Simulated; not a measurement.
**Run report: CrCuO₂, single-point calculation**

- system: CrCuO₂ (4 atoms in the cell)
- method: DFT PBE+U, scalar-relativistic, plane waves, PAW, Ueff = 3.7 eV on Cr d; Ueff = 4 eV on Cu d, spin-polarised

The structure derives from an entry of the Crystallography Open Database. Figures and captions count atoms from 1; the log counts them from 0 in places.

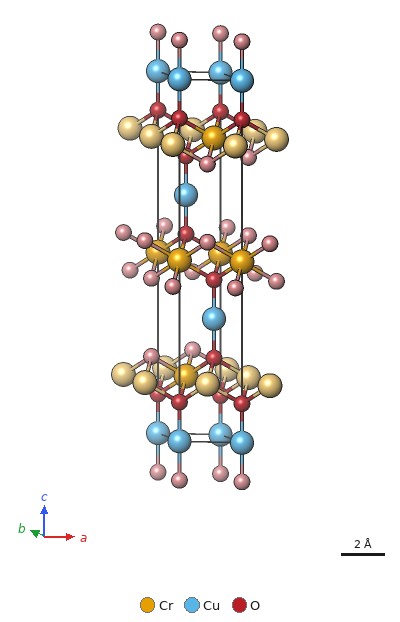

The structure (ball-and-stick view of the cell 3 times as large as that of the calculation, set on its symmetry axes, seen slightly off an axis; neighbours outside the cell are drawn fainter). Near neighbours in the crystal (not all of them lie inside the picture): Cr has 6 O at 1.99 Å; Cu has 2 O at 1.85 Å; O has 3 Cr at 1.99 Å and 1 Cu at 1.85 Å.

## Results in brief

- outcome: converged
- space group (tolerance 0.01 Å): R-3m (166)
- electrons treated: 45
- free energy: −11135.9078 eV
- Fermi energy: 12.054 eV
- gap on the k-point mesh: 2.15 eV
- net moment of the cell: 3.00 μB
- integrated absolute moment: 3.19 μB
- pressure: 8.19 GPa
- largest force (length of the vector): 0.111 eV/Å
- hardware: 4 threads of Intel Xeon (Sapphire Rapids), 64 GiB of memory available, shared host
- wall time: 2.9 s (CPU time 9.2 s)
- peak memory: 0.55 GiB

## Notes

The cell is under a pressure of 8.2 GPa at this level, so it is not at its equilibrium volume.

## Input
```yaml
crystal:
  lattice:
    - [1.4867, 0.8583466452, 5.7]
    - [-1.4867, 0.8583466452, 5.7]
    - [0.0, -1.7166932904, 5.7]
  atoms:
    - { symbol: Cr, position: [0.5, 0.5, 0.5], spin: 4.0 }
    - { symbol: Cu, position: [0.0, 0.0, 0.0], spin: 1.0 }
    - { symbol: O, position: [0.10792, 0.10792, 0.10792] }
    - { symbol: O, position: [0.89208, 0.89208, 0.89208] }
basis:
  ecutwfc: 420
  ecutrho_ratio: 4
kpoints:
  mp_grid: { grid: [8, 8, 8] }
hamiltonian:
  xc: pbe
  hubbard:
    sites:
      - { species: Cr, l: d, u_eff: 3.7 }
      - { species: Cu, l: d, u_eff: 4.0 }
scf:
  occupations: { method: gaussian, width: 0.05 }
  lower_state_search: "off"
output:
  forces: true
  stress: true
  eigenvalues: true
  populations: true
  hubbard: { sites: [{ species: Cr, l: d }, { species: Cu, l: d }] }
magnetization:
  spin_polarized: true
checkpoint:
  read: start.run
  write: ck
  compress: false
  write_wavefunctions: false
  write_every: 100000
```

Launched with:
```bash
dft run input.yaml --threads 4 --pin off --max-ram 10240MiB --backend cpu --events-out ev --progress --plain --runs-dir out
```

## Output
```
basis.fft_grid_basis auto: the FFT boxes are laid along the combinations [[1, 0, -1], [0, 1, -1], [0, 0, 1]] of the cell's own vectors, 2.973, 2.973 and 5.953 Å long. The dense box has 20×20×40 points. Along the cell's own vectors, as sized, it would have 40×40×40, 4.00 times as many. Of the 12 symmetry operations that the crystal satisfies within crystal.symmetry.tolerance (time reversal apart; of a slab, those that keep its plane) the dense box along the cell's own vectors carries 12, and the one as laid loses 8 of those. basis.fft_grid_basis: typed keeps the cell's own vectors: state it where this run's energies or levels are differenced outside the engine with another run's, or held beside a run that keeps those vectors.
Cr: projections on atomic orbitals take those of the free atom [Ne] 3s2 3p6 3d5 4s1, of charge +0.00 (hamiltonian.pseudopotentials.projection_atoms); the dataset's partial waves leave at most 7.0e-7 of an orbital's norm unspanned inside its sphere
Cu: projections on atomic orbitals take those of the free atom [Ne] 3s2 3p6 3d10 4s1, of charge +0.00 (hamiltonian.pseudopotentials.projection_atoms); the dataset's partial waves leave at most 2.0e-6 of an orbital's norm unspanned inside its sphere
O: projections on atomic orbitals take those of the free atom [He] 2s2 2p4, of charge +0.00 (hamiltonian.pseudopotentials.projection_atoms); the dataset's partial waves leave at most 1.9e-8 of an orbital's norm unspanned inside its sphere
Engine: dft, x86_64-unknown-linux-gnu
Pseudopotentials: kind: paw
Pseudopotential: Cr, paw, valence charge 14, recommended cutoff 420 eV (normal), Cr.paw
Pseudopotential: Cu, paw, valence charge 19, recommended cutoff 420 eV (normal), Cu.paw
Pseudopotential: O, paw, valence charge 6, recommended cutoff 420 eV (normal), O.paw
Functional definition: PBE
  parameter kappa = 0.804
  parameter beta = 0.06672455060314922
  exchange = pbe_x(kappa = kappa, mu = beta*pi^2/3)
  correlation = pbe_c(beta = beta)
Crystal: 4 atoms, lattice volume = 43.643 Å³
Basis set: ecut = 420 eV, 817 PW (Γ), FFT grids on a1−a3, a2−a3, a3, exchange–correlation on 40×40×80 points (8 copies of the dense FFT grid, shifted against one another)
Bands: 30, of which v1, the nominal top of the filled ones, is band 23 counted from 1 (22 counted from 0)
Symmetry: 12 space group operations
Space group: R-3m (ITA 166), of the structure as read, at distance tolerance 3.5e-5 Å
Magnetic group: BNS 166.97 (UNI 1327), of the structure as read, at distance tolerance 3.5e-5 Å
k-points: 65 of 512
Non-local potential: Cr, projectors of the file, l = 0: 3, l = 1: 2, l = 2: 3, l = 3: 1
Non-local potential: Cu, projectors of the file, l = 0: 3, l = 1: 2, l = 2: 3, l = 3: 1
Non-local potential: O, projectors of the file, l = 0: 2, l = 1: 2, l = 2: 1
PAW form: soft (Blöchl's): semilocal exchange-correlation on the pseudo side does not see the compensation charge
PAW one-centre angular grid: Cr, 590 points (default); XC on 64 Gauss nodes
PAW one-centre angular grid: Cu, 590 points (default); XC on 64 Gauss nodes
PAW one-centre angular grid: O, 110 points (default); XC on 64 Gauss nodes
Initial density: read from a saved state, or passed on in memory by an earlier SCF of this step, an earlier step, the calling program or the single point that the run made first
Stability of the state it starts from, as read at its close in the collinear treatment: not read negative (Ritz values of 1 − χ₀K, real part plus size of imaginary part, from 0.57 to 0.65, by its mixing steps under the symmetry group of the SCF that read it); its run was given moments
Starting moments: Σ|m| = 5 μB on 2 of 4 sites; this step starts from the density that it was given
Initial wavefunctions: pseudopotential atomic-orbital guess
Functional: x = pbe(κ = 0.804, μ = 0.2195149727645171), c = pbe(β = 0.06672455060314922)
iter 1 solved again at ethr=4.86e-8 eV; its pass at ethr=3.10e-3 eV (dr2=2.19e-5 eV) is discarded
SCF iter   1: F=—  HF=-11135.907754 eV  |F-HF|=—  |Δ(HF+E_count)|=         —  Δρ=1.19e-4 (↑1.04e-4 ↓1.19e-4)  dr2=1.38e-5  dr2_m=3.93e-7  M=3.000 μB ∫|m|=3.189 μB  β_m=0.30  ethr=4.86e-8  ⟨swp⟩=3.0  Hψ=24226  notcnv=0
preconditioner: auto → none  [insulator: Δε(μ)=2.153 eV  Ē_g=12.046 eV  σ=0.050 eV  W_gap=1.00  n_scr=16 (ndim 8)  ℏωp=30.3 eV  f_vac=0.013  D(μ)=0.00/eV (n_scr^D=0)  ε∞_Penn≈7.3]
SCF iter   2: F=—  HF=-11135.907752 eV  |F-HF|=—  |Δ(HF+E_count)|=   2.39e-6  Δρ=5.11e-5 (↑5.11e-5 ↓3.61e-5)  dr2=1.41e-6  dr2_m=3.18e-7  M=3.000 μB ∫|m|=3.189 μB  β_m=0.30  ethr=3.06e-8  ⟨swp⟩=2.0  Hψ=5118  notcnv=0
SCF iter   3: F=—  HF=-11135.907751 eV  |F-HF|=—  |Δ(HF+E_count)|=   3.54e-7  Δρ=3.74e-5 (↑3.27e-5 ↓3.74e-5)  dr2=8.41e-7  dr2_m=1.91e-7  M=3.000 μB ∫|m|=3.189 μB  β_m=0.38  ethr=3.14e-9  ⟨swp⟩=2.0  Hψ=6299  notcnv=0
SCF iter   4: F=—  HF=-11135.907751 eV  |F-HF|=—  |Δ(HF+E_count)|=   7.19e-9  Δρ=1.69e-5 (↑1.11e-5 ↓1.69e-5)  dr2=1.71e-7  dr2_m=4.33e-8  M=3.000 μB ∫|m|=3.189 μB  β_m=0.36  ethr=1.87e-9  ⟨swp⟩=2.3  Hψ=5230  notcnv=0
iter 5 did not close the SCF: its close was put off for a magnetic moment that had not settled (scf_convergence_deferred on its scf_iter line)
SCF iter   5: F=-11135.907751 eV  HF=-11135.907751 eV  |F-HF|=1.80e-8  |Δ(HF+E_count)|=   5.05e-9  Δρ=1.23e-5 (↑1.23e-5 ↓4.69e-6)  dr2=3.66e-8  dr2_m=2.51e-8  M=3.000 μB ∫|m|=3.189 μB  β_m=0.36  ethr=2.22e-10  ⟨swp⟩=3.9  Hψ=10954  notcnv=0
SCF iter   6: F=-11135.907751 eV  HF=-11135.907751 eV  |F-HF|=3.79e-9  |Δ(HF+E_count)|=   4.88e-9  Δρ=5.49e-6 (↑5.49e-6 ↓4.96e-6)  dr2=2.34e-9  dr2_m=1.00e-8  M=3.000 μB ∫|m|=3.189 μB  ethr=8.14e-11  ⟨swp⟩=1.8  Hψ=10707  notcnv=0
SCF 1 converged in 6 iterations: F = -11135.907751 eV  dr2 = 2.34e-9
  greatest PAW one-centre occupation: 1.000 electrons in one spin orbital (limit 2), on the Cu atom at site 1 (counted from 0), in its partial waves of l = 0
SCF converged after 6 iterations
Magnetization: 3.0000 μB (24.0000 up, 21.0000 down)
Absolute magnetization: 3.1896 μB (∫|ρ↑−ρ↓|, with the PAW one-centre terms)
Spin contamination: 0.0306 ħ² per cell (⟨S²⟩ above its minimum at these occupations)
Per-site moments (μB) at R_I (Å): [(2.4845627362426064, 0.8204699369890263), (-0.002776787186281619, 0.7612407000000001), (-0.0339894059321236, 0.7612407000000001), (-0.03398940593212374, 0.7612407000000003)]
Free energy (F): -11135.907751 eV
Harris-Foulkes:  -11135.907751 eV  (|F-HF|=3.79e-9)
Internal energy: -11135.907751 eV  (E = F + TS)
E sigma→0 (E₀):  -11135.907751 eV
Fermi energy:    12.054112 eV
--- Per-component energies (eV) ---
  E_band       = -685.645022
  E_kinetic    = 991.701241
  E_local      = -6911.755783  (includes V_loc(G=0)·N_el)
  E_nonlocal   = 575.994787
  E_hartree    = 2967.272741
  E_xc         = -374.074398
  E_vxc        = -478.370474  (∫ρ·V_xc dr)
  E_hubbard    = 2.429985  (on-site DFT+U / exact-exchange correction)
  E_vhub       = -22.603340  (the Hubbard potential's part of the band-sum identity)
  E_paw        = -3182.071399  (= ΣΔE_a)
  E_vpaw       = -775.164563  (= ΣTr[D̂ρ^β])
  E_aug_tail   = 0.005556  (compensation charges beyond the density's cutoff)
  E_ewald      = -5205.410481
  E_smearing   = -0.000000  (= −TS)
  E_closure    = -0.000000  (closes the sum)
  Σ components = -11135.907751   (vs F -11135.907751, Δ=0.00e0)
--- Forces (eV/Å), atoms counted from 1 ---
  atom   1  Cr    -0.00000000    -0.00000000     0.00000000
  atom   2  Cu     0.00000000     0.00000000     0.00000000
  atom   3  O      0.00000000    -0.00000000     0.11136629
  atom   4  O     -0.00000000     0.00000000    -0.11136629
  max |Σ_I F_I| component: 2.78e-17 eV/Å
--- Stress (GPa, compression-positive) ---
        7.746103       0.000000       0.000000
        0.000000       7.746103      -0.000000
        0.000000      -0.000000       9.077212
  P = ⅓ Tr σ = 8.1898 GPa (81.898 kbar)
--- Band table (eV; the first three rows and the last of 130) ---
  k-point 0 ↑: bands = ["-99.4544", "-61.7197", "-56.9383", "-56.8141", "-56.8141", "-33.0369", "-32.9856", "-32.9856", "-8.4082", "-6.8172", "3.0935", "5.7672", "5.7672", "7.2942", "7.9362", "8.2160", "8.2160", "8.3744", "8.3744", "9.1341", "9.1341", "9.1721", "9.1721", "9.5136", "13.8412", "14.8047", "14.8047", "18.4583", "20.3181", "24.3855"]
  k-point 1 ↑: bands = ["-99.4540", "-61.7150", "-56.9381", "-56.8161", "-56.8146", "-33.0323", "-33.0130", "-32.9916", "-8.2493", "-6.8237", "3.3347", "5.3496", "5.9256", "7.2067", "7.8356", "8.0341", "8.1896", "8.3592", "8.4173", "8.6260", "8.8250", "9.4751", "9.6439", "9.7924", "14.0526", "14.4752", "14.7303", "19.1124", "20.6808", "24.7621"]
  k-point 2 ↑: bands = ["-99.4531", "-61.7059", "-56.9377", "-56.8206", "-56.8158", "-33.0780", "-33.0208", "-33.0060", "-7.8452", "-6.8497", "3.9573", "4.7325", "6.2847", "6.3186", "7.4772", "7.5957", "7.9680", "8.5755", "8.6197", "8.6325", "9.0342", "9.6804", "9.8638", "10.0880", "13.9051", "14.5854", "14.6105", "20.3842", "21.1612", "23.0024"]
  k-point 64 ↓: bands = ["-99.4601", "-58.6281", "-56.9468", "-56.8194", "-56.8194", "-29.9907", "-29.9907", "-29.9585", "-8.1708", "-7.0707", "5.3977", "6.0776", "6.8988", "6.8988", "7.4332", "7.7487", "7.7487", "8.2945", "8.2945", "10.0797", "10.0797", "14.8420", "14.8420", "15.0989", "15.4922", "16.3257", "16.3257", "17.6043", "21.0865", "25.4542"]
Occupation matrices written to [file]
--- Löwdin populations: 4 sites ---
  site symbol       q [e]    m [muB]
     0     Cr     12.7138     2.9786
     1     Cu     18.4555     0.0298
     2      O      6.8248    -0.0264
     3      O      6.8248    -0.0264
  spilling = 0.004024 (of n_electrons = 45.000000)
--- Occupation matrices: 2 shells (run DFT+U table (all-electron-ortho-atomic); ε = 3.55e-3) ---
  Cr0 d_3D: site group D3d (-3m)
  Cr0 d_3D up     Tr n = 3.6343  λ = 0.336 0.336 0.987 0.987 0.988  [2× xz 0.31 Eg(1.00) | 3× z2 0.33 Eg(0.67)]
  Cr0 d_3D dn     Tr n = 0.6917  λ = 0.067 0.081 0.081 0.232 0.232  [z2 1.00 A1g(1.00) | 2× x2-y2 0.30 Eg(1.00) | 2× xz 0.30 Eg(1.00)]
  Cu1 d_3D: site group D3d (-3m)
  Cu1 d_3D up     Tr n = 4.8621  λ = 0.885 0.993 0.993 0.996 0.996  [z2 1.00 A1g(1.00) | 4× xz 0.25 Eg(1.00)]
  Cu1 d_3D dn     Tr n = 4.8679  λ = 0.885 0.995 0.995 0.996 0.996  [z2 1.00 A1g(1.00) | 4× xz 0.25 Eg(1.00)]
  Tr n, λ and their labels are of the run-group-symmetrised matrices; stabiliser: 12 of 24 elements of G0×{1,Θ} (closed), max defect 2.8e-15 at τ = 7.5e-4
```

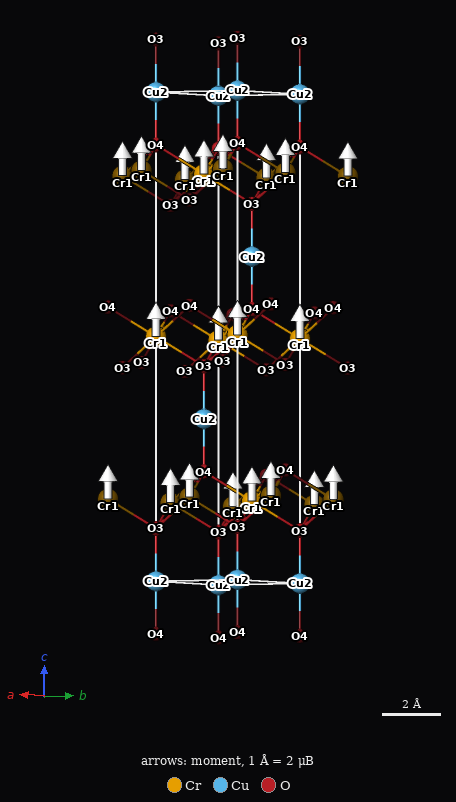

Magnetic moments of the sites as white arrows (ball-and-stick view of the cell 3 times as large as that of the calculation, set on its symmetry axes, seen at an oblique angle; neighbours outside the cell are drawn fainter; atoms are numbered from 1 in the order of the input); small moments hardly show. The run is collinear, so the axis drawn is arbitrary. Site moments: Cr1 (2.48 μB). They are counted near the atoms and needn't add up to the moment of the cell.

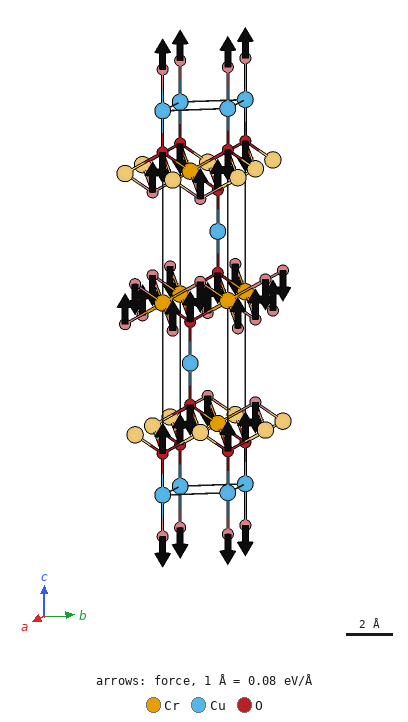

Forces on the atoms as black arrows (ball-and-stick view of the cell 3 times as large as that of the calculation, set on its symmetry axes, seen slightly off an axis; neighbours outside the cell are drawn fainter). The largest act on O3, O4 (0.11 eV/Å). Atoms are counted from 1 in the order of the input and aren't labelled in the picture. The geometry is not a stationary point of this energy.

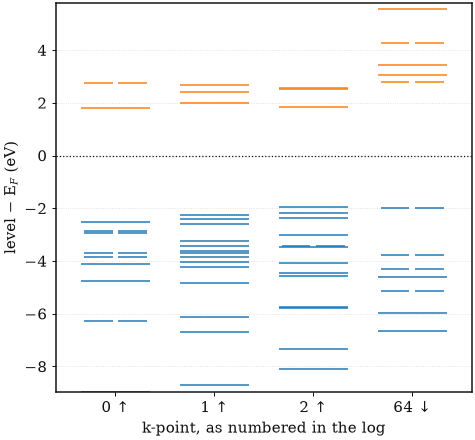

Kohn–Sham levels near the Fermi level (dotted) at the few k-points that the log prints; levels within 0.02 eV of each other stand side by side. Among these points the highest filled and lowest empty levels are 3.75 eV apart; the gap on the full mesh, 2.15 eV, has an edge at a point that isn't printed.
